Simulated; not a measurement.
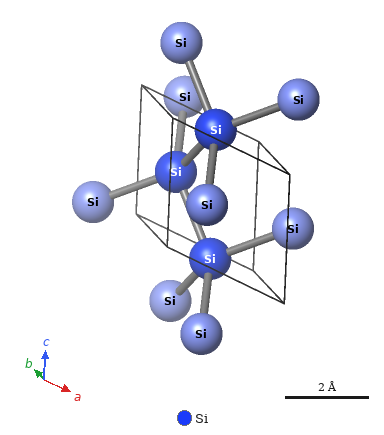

The figure gives a ball-and-stick picture of the atoms, viewed slightly off an axis. The frame is the simulation cell; atoms at its boundary are shown with their periodic copies. Every bond is drawn to its end, so some atoms lie outside the box, in fainter colours.

This input was run:
```yaml
crystal:
  lattice:
    - [-2.1816625201, 2.1816625201, 1.4356066211]
    - [2.1816625201, -2.1816625201, 1.4356066211]
    - [2.1816625201, 2.1816625201, -1.4356066211]
  atoms:
    - { symbol: Si, position: [0.25, 0.75, 0.5] }
    - { symbol: Si, position: [0.5, 0.5, 0.0] }
basis:
  ecutwfc: 420
kpoints:
  mp_grid: { grid: [20, 20, 20] }
hamiltonian:
  xc: pbesol
scf:
  occupations: { method: gaussian, width: 0.15 }
output:
  forces: true
  stress: true
  eigenvalues: true
```

Run with an electronic-structure code, DFT PBEsol, scalar-relativistic, plane waves, PAW and these settings: wavefunction cutoff 420 eV, a 20×20×20 sampling of the Brillouin zone, Gaussian smearing of 0.15 eV, no spin polarisation.

Metal or not?

A metal: bands cross the Fermi level.

Would the cell expand or shrink if it could?

The computed pressure is 22.0 GPa (compressed: it would expand). The stress isn't hydrostatic: its largest component is 30.8 GPa in size.

The model was built from a structure listed in the Materials Project. The cell was then strained or its atoms displaced on purpose. It was the input of a calculation with the program.

At this level of theory the cell isn't at rest (compressed, at 22 GPa), so its distances can differ from those at equilibrium, the more so the softer the solid.

Cost: the PBEsol single point behind this (2 atoms in its input) needed 6.2 s on one thread (processor not recorded). The program was a development build.
